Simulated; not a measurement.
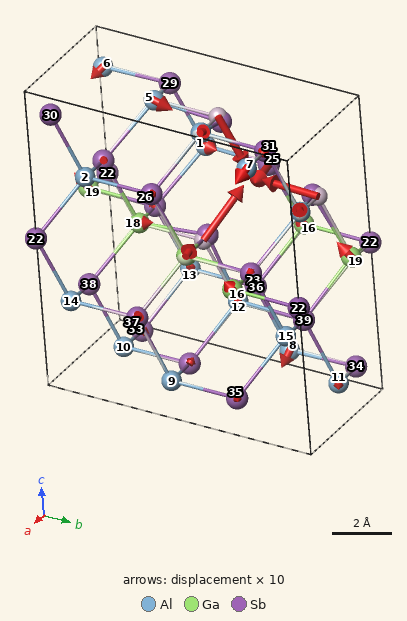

A relaxation of a defect cell of composition Al₁₅Ga₄Sb₂₀. The starting structure is drawn faded, the final one solid; red arrows show the displacements, magnified 10 times.

A ball-and-stick model of the cell of the calculation (origin shifted), seen slightly off an axis.

Case: Al vacancy (site d), charge +0, atoms relaxed at the host's cell.

Computed with DFT PBE, scalar-relativistic, plane waves, PAW. (plane-wave cutoff 420 eV; k-point mesh 2 × 2 × 2; occupations gaussian; smearing width 0.01 eV; mesh shifted by (0.5, 0.5, 0.5); collinear spin; atoms relaxed in a fixed cell; force threshold 0.025 eV/Å; at most 45 steps)

Atoms of which element are displaced furthest, and by how much?

Antimony: up to 0.24 Å, against 0.08 Å for aluminium.

Describe the change and its energy.

A Sb atom moves most: 0.24 Å along [−3 2 3]. Largest moves by element: Sb 0.24 Å, Al 0.08 Å, Ga 0.08 Å. The lattice vectors keep their values. Near-neighbour distances that change, for instance: Al–Sb 2.696 → 2.730 Å, Ga–Sb 2.694 → 2.726 Å, Ga–Sb 2.692 → 2.708 Å, Al–Sb 2.696 → 2.706 Å. Among the angles between lasting bonds that change: Sb–Al–Sb 109.5° → 115.0°, Sb–Ga–Sb 109.5° → 114.7°, Sb–Al–Sb 109.5° → 114.5°. After 3 geometry steps the energy has fallen by 0.154 eV per cell of the calculation. The largest force component goes from 0.24 to 0.0087 eV/Å. The program noted that the starting moments weren't kept.

Run time: the PBE relaxation behind this (39 atoms in its input) took 17 min of wall time on 4 threads of Arm Neoverse V2, with a peak memory of 5.6 GiB. The command was `dft run input.yaml --threads 4 --pin off --max-ram 10240MiB --backend cpu --events-out ev --progress --plain --runs-dir out`. The machine was shared, and the program was a development build.
